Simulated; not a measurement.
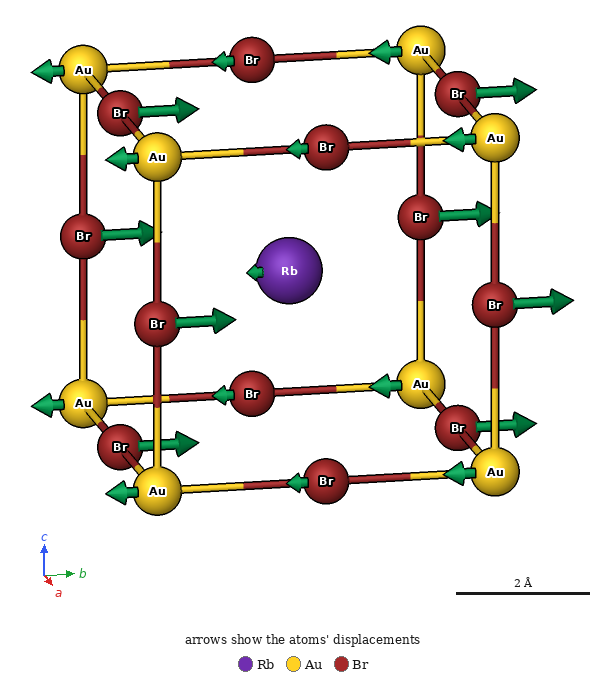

Normal modes of crystalline RbAuBr$_{3}$, space group Pm-3m (No. 221), at the zone centre. The optical levels lie at 39 (×3), 56 (×3), 74 (×3), 199 (×3) cm⁻¹. One mode is drawn. Displacements are drawn as green arrows; their common scale and sign are arbitrary. Style: ball-and-stick. Shown: the cell of the calculation, slightly off an axis. Only the shorter bonds are drawn.

Level of theory: DFT LDA, scalar-relativistic, plane waves, PAW. (plane-wave cutoff 420 eV; k-point mesh 8 × 8 × 8; occupations fermi dirac; smearing width 0.15 eV; no spin polarisation)

The frequencies depend somewhat on the k-mesh and the smearing.

### Which of these frequencies is the drawn mode's?

The level at 74 cm⁻¹. This is the T₁u mode (triply degenerate; one member of the set is drawn), optical level 3 of 4, counted from below, infrared-active by symmetry. All motion is along b; the kinetic energy is shared as Br 72 %, Au 25 %, Rb 3 %. In this calculation the crystal has no gap, so free carriers would screen its infrared response.

Limits of the set-up: an odd number of electrons was run without spin polarisation, which fails if the electron would localise.

The LDA phonon run behind this took 2.6 min on 2 threads of Intel Xeon at 2.7 GHz, with a peak memory of 1.8 GiB. Launch command: `dft run input.yaml --threads 2 --pin off --max-ram 6144MiB --backend cpu --events-out ev --progress --plain --runs-dir out`. The host was shared with other jobs. The program was a development build.
